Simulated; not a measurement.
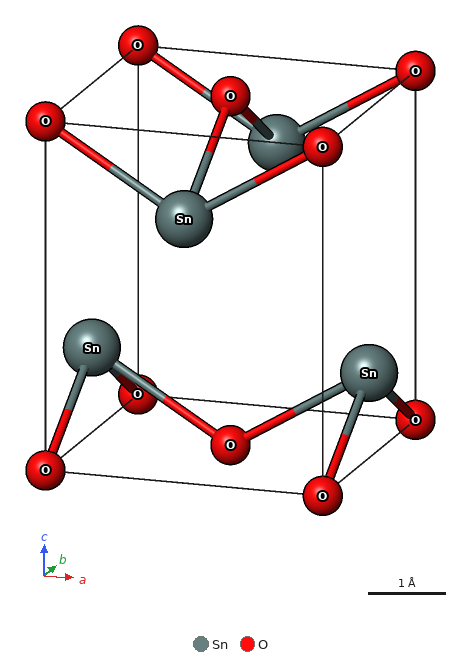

Lattice vibrations of a crystal of SnO, space group P4/nmm (No. 129), at the zone centre. A ball-and-stick model of the cell of the calculation, seen slightly off an axis.

Method: DFT PBE+D3(BJ), scalar-relativistic, plane waves, PAW.

Input file:
```yaml
crystal:
  lattice:
    - [3.8370963178, 0.0, 0.0]
    - [0.0, 3.8370963178, 0.0]
    - [0.0, 0.0, 4.7621286321]
  atoms:
    - { symbol: Sn, position: [0.0, 0.5, 0.2432422105] }
    - { symbol: Sn, position: [0.5, 0.0, 0.7567577895] }
    - { symbol: O, position: [0.0, 0.0, 0.0] }
    - { symbol: O, position: [0.5, 0.5, 0.0] }
basis:
  ecutwfc: 420
kpoints:
  mp_grid: { grid: [12, 12, 10] }
hamiltonian:
  xc: pbe
  dispersion: d3bj
scf:
  occupations: { method: gaussian, width: 0.15 }
output:
  eigenvalues: true
phonons:
  method: fd
  supercell: [1, 1, 1]
  amplitude: 0.02
  eigenvectors: true
  dielectric: false
```

Launched with:
```bash
dft run input.yaml --threads 2 --pin off --max-ram 5120MiB --backend cpu --events-out ev --progress --plain --runs-dir out
```

> List the optical modes.

The calculation's cell holds 4 atoms, so there are 9 optical modes, in 6 levels. The optical modes span 2E_g + A₁g + E_u + B₁g + A₂u. No level is unstable.

```csv
level,symmetry,frequency (cm⁻¹),activity
1,E_g,110,Raman-active
2,A₁g,204,Raman-active
3,E_u,254,infrared-active
4,B₁g,338,Raman-active
5,A₂u,359,infrared-active
6,E_g,450,Raman-active
```

In this calculation the crystal has no gap, so free carriers would screen its infrared response.

The modes drawn as arrows (one member of each degenerate set):

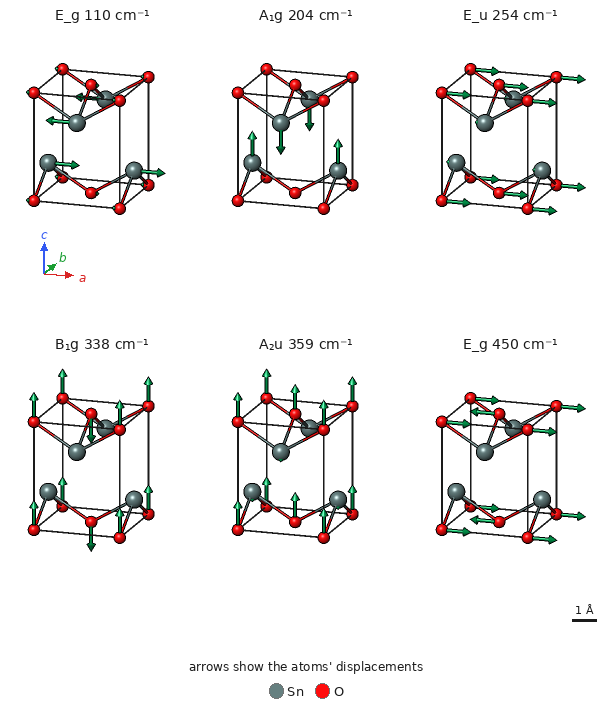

Cost: a run of the PBE+D3(BJ) phonon calculation behind this took 2.3 min (wall time) on 2 threads of Arm Neoverse V1, with a peak memory of 0.93 GiB. The host was shared with other jobs. The program was a development build.
